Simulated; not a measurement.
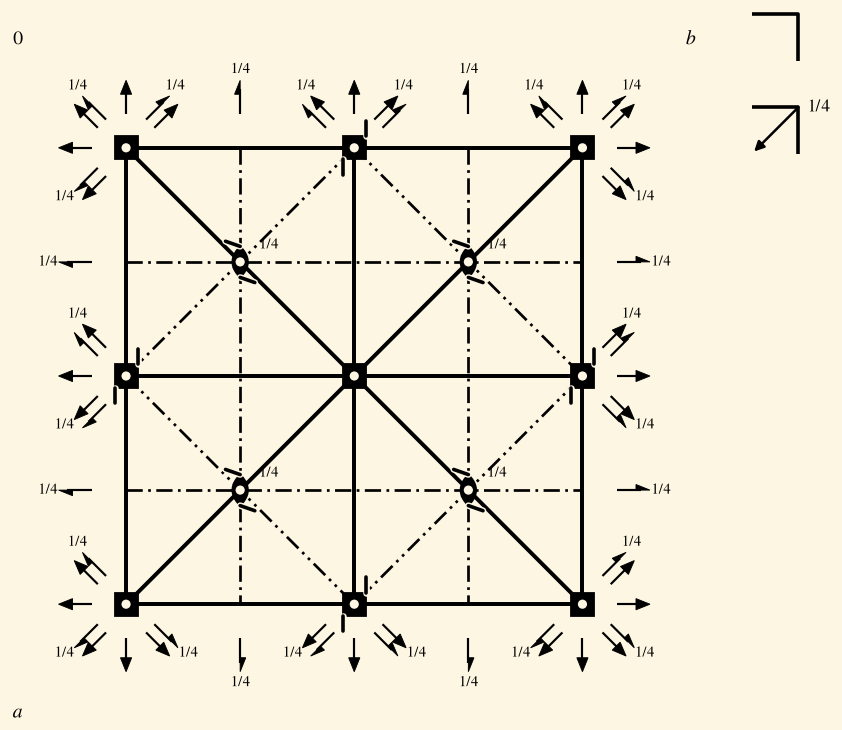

Symmetry elements of a space group, projected down c, computed from the operations of a computed or model structure of composition HgBr.

Graphical symbols as in the International Tables (origin upper left, heights as fractions; handed screw axes are marked by their printed symbols).

### Give the Hermann–Mauguin symbol and number.

I4/mmm (No. 139); body-centred tetragonal, point group 4/mmm, 32 general positions a cell.

### List the elements shown.

4₂ axes along c at (0, 1/2), (1/2, 0); 4 axes along c at (0, 0), (1/2, 1/2); 2₁ axes along c at (1/4, 1/4), (1/4, 3/4), (3/4, 1/4), (3/4, 3/4); inversion centres at (0, 0), (0, 1/2), (1/4, 1/4; c height 1/4), (1/4, 3/4; c height 1/4), (1/2, 0), (1/2, 1/2), (3/4, 1/4; c height 1/4), (3/4, 3/4; c height 1/4); mirror planes holding c and [1 1 0] or [−1 1 0]; e glide planes holding c and [1 1 0] or [−1 1 0]; mirror planes normal to a, at x = 0, 1/2; n glide planes normal to a, at x = 1/4, 3/4; mirror planes normal to b, at y = 0, 1/2; n glide planes normal to b, at y = 1/4, 3/4; a mirror plane normal to c at height 0; an n glide plane normal to c at height 1/4; 2 axes along [1 1 0] at heights 0, 1/4; 2 axes along [−1 1 0] at heights 0, 1/4; 2 axes along a at height 0; 2 axes along b at height 0; 2₁ axes along [1 1 0] at heights 0, 1/4; 2₁ axes along [−1 1 0] at heights 0, 1/4; 2₁ axes along a at height 1/4; 2₁ axes along b at height 1/4. Heights repeat every half period; positions are (a, b) fractions, modulo 1.

### Write the general positions (in any order).

For each centring vector (0, 0, 0), (1/2, 1/2, 1/2):
x, y, z; −x, −y, −z; −y, x, z; y, −x, −z; −x, −y, z; x, y, −z; y, −x, z; −y, x, −z; x, −y, −z; −x, y, z; −y, −x, −z; y, x, z; −x, y, −z; x, −y, z; y, x, −z; −y, −x, z

Timing: the LDA single point behind this (4 atoms in its input) took 13 s of wall time on one thread (processor not recorded). The program was a development build.
